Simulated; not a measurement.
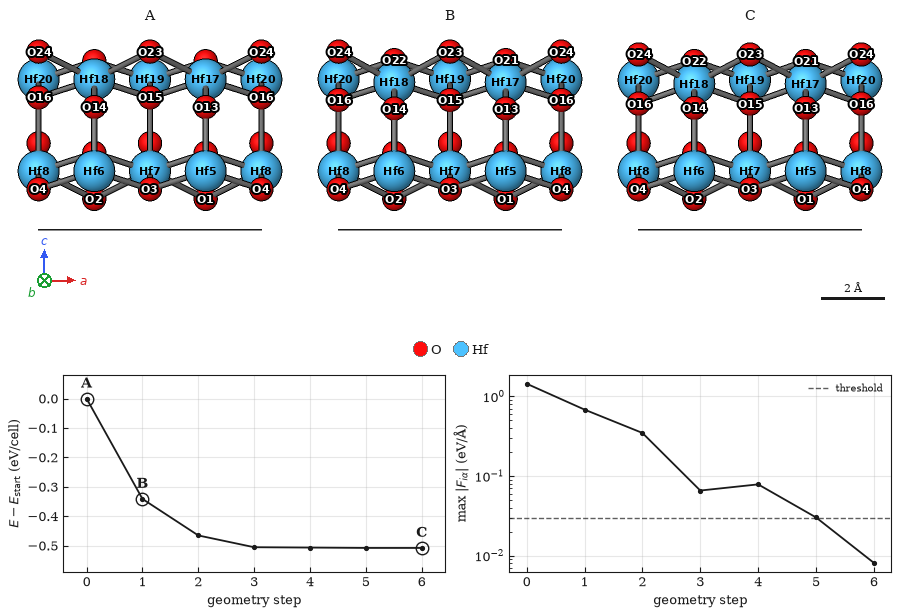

Frames of a constrained relaxation of a slab of composition HfO$_{2}$ (cut from the P4_2/nmc phase), marked on the history of the run. The picture is a ball-and-stick view of the cell of the calculation, outlined in the plane, without the vacuum (origin shifted), seen along the b axis.

Case: clean slab, lower planes held. The slab is the (1 0 1) face of HfO2. 12 atoms are held fixed.

Level of theory: DFT PBE+D3(BJ), scalar-relativistic, plane waves, PAW. Set-up: plane-wave cutoff 420 eV; k-point mesh 2 × 3 × 1; occupations gaussian; smearing width 0.05 eV; no spin polarisation; dipole correction; atoms relaxed in a fixed cell; force threshold 0.03 eV/Å; at most 70 steps.

Describe the path.

Answer. Over 6 geometry steps the energy falls by 0.507 eV per cell of the calculation. Largest force component left free by the constraints: 1.4 eV/Å at the start, 0.0081 eV/Å at the end. The largest moves, 0.20 Å, are those of O atoms. Largest moves by element: O 0.20 Å, Hf 0.14 Å. The lattice vectors keep their values. Some distances before and after: Hf–O 2.388 → 2.191 Å, Hf–O 2.388 → 2.247 Å, Hf–O 2.388 → 2.526 Å, Hf–Hf 3.587 → 3.477 Å. Among the angles between lasting bonds that change: Hf–O–Hf 120.3° → 113.6°, Hf–O–Hf 120.3° → 116.2°, Hf–O–Hf 97.4° → 101.0°. From step 0 to 1: Hf atoms move most (0.12 Å), energy −0.341 eV per cell of the calculation. From step 1 to 6: O atoms move most (0.12 Å), energy −0.167 eV per cell of the calculation.

| step | E − E(0), meV/atom | largest force component, eV/Å |
| --- | --- | --- |
| 0 | 0.00 | 1.4432 |
| 1 | -14.20 | 0.6821 |
| 2 | -19.38 | 0.3471 |
| 3 | -21.04 | 0.0655 |
| 4 | -21.09 | 0.0784 |
| 5 | -21.14 | 0.0301 |
| 6 | -21.15 | 0.0081 |

Cost: a run of the PBE+D3(BJ) relaxation behind this (24 atoms in its input) needed 50 s on 4 threads of AMD EPYC 9R45 (Zen 5), with a peak memory of 2.6 GiB. The command was `dft run input.yaml --threads 4 --pin off --max-ram 10240MiB --backend cpu --events-out ev --progress --plain --runs-dir out`. The host was shared with other jobs. The program was a development build.
